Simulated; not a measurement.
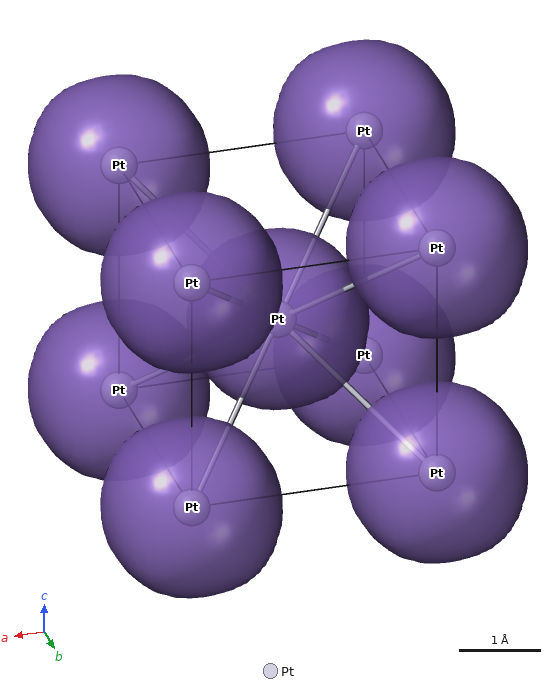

*Pt. Isosurface of the valence electron density at 0.5 e/Å³ (purple), seen at an oblique angle. Sticks mark near contacts.*

Space group Im-3m; a structure from a database of computed crystals, not necessarily the ambient phase; computed pressure about −11 GPa in this cell.

Theory: DFT PBEsol, scalar-relativistic, plane waves, PAW.

In a PAW calculation such maps are meaningful between the atoms, not at the nuclei.

```
Pt
1.0
     3.16844    0.00000    0.00000
     0.00000    3.16844    0.00000
     0.00000    0.00000    3.16844
Pt
2
Direct
  0.00000 0.00000 0.00000
  0.50000 0.50000 0.50000
```

Question: What does this surface tell about the bonding?

Answer: At this value the density breaks into separate islands; it holds about 85 % of the electrons treated as valence (semicore included). It bridges none of the near contacts. It is pinched off along the sampled Pt–Pt (2.74 Å) contacts. On the grid the lowest density along these lines, outside the cores, is 0.39 e/Å³ (Pt–Pt, 2.74 Å).

Question: Metal or insulator at this level of theory?

Answer: It has no gap at the Fermi level at this level of theory.

A run of the PBEsol single point behind this needed 3 s on one thread of Intel Xeon Platinum 8488C (Sapphire Rapids), with a peak memory of 0.4 GiB. Launch command: `dft run input.yaml --threads 1 --pin off --max-ram 2560MiB --backend cpu --events-out ev --progress --plain --runs-dir out`. The host was shared, so the time is rough. The program was a development build.
